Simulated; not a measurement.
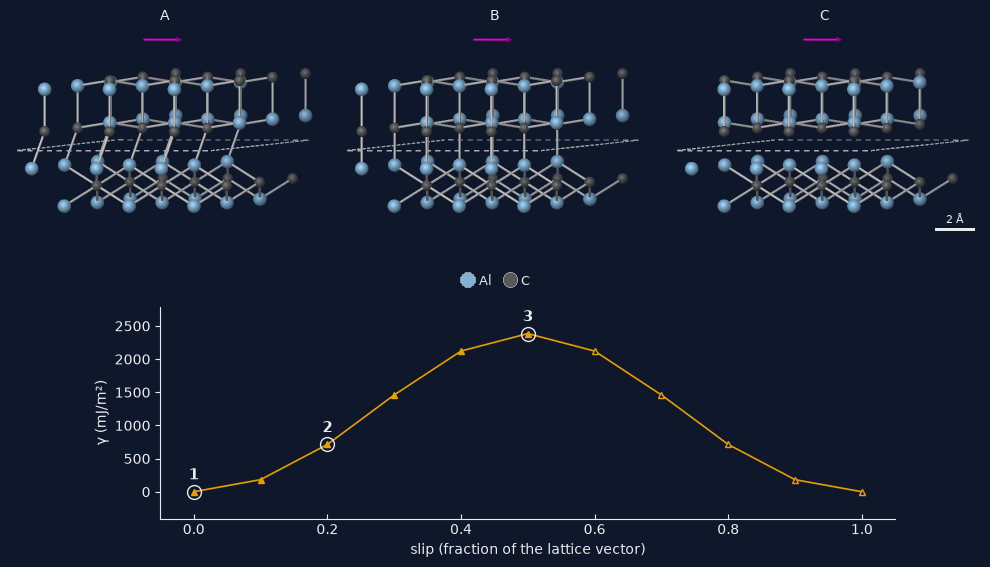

Crystalline Al4C3 (R-3m): the crystal above a cut along the (0 0 1) plane of the conventional cell (between a plane of Al below and one of C above, 1.93 Å apart) is slid rigidly by fractions of an in-plane lattice vector 3.35 Å long (a generalised stacking fault). One cut stands in each cell, which starts 16.7 Å high; nothing is relaxed, and the dashed outline marks the cut, the arrow on top the direction of slip. The frames are shuffled; the numbered points of the plot belong to them. Hollow markers are points alike by symmetry, not computed again. The picture is a ball-and-stick view of the layers on both sides of the cut, seen from the side, nearly along the cut plane.

Computed with DFT PBE, scalar-relativistic, plane waves, PAW. Settings: plane-wave cutoff 420 eV; k-point mesh 9 × 9 × 2; occupations gaussian; smearing width 0.05 eV; no spin polarisation. Energies (free energies at the smearing named) are counted from the relaxed crystal.

### Match the frames to the points.

Point 1 is frame B (the slip 0.00, 0 mJ/m²); 2 is frame A (the slip 0.20, 713 mJ/m²); 3 is frame C (the slip 0.50, 2384 mJ/m²). The curve starts and ends at zero, since a full lattice vector restores the crystal. Its highest computed point is 2384 mJ/m² at slip 0.50, which the unstable stacking-fault energy of this rigid path equals or slightly exceeds. No local minimum shows among the points, so there is no metastable fault on this line. The path is symmetric about half-way. Relaxation across the fault would lower the values.

Timing: 6 of the runs behind this (PBE single point; inputs of 14 atoms) needed 5.2 to 12 s of wall time each (median 8.7 s), on 2 threads of Intel Xeon Platinum 8581C (Emerald Rapids). Launch command: `dft run input.yaml --threads 2 --pin off --max-ram 5120MiB --backend cpu --events-out ev --progress --plain --runs-dir out`. The hosts were shared, so the times are rough. The program was a development build.
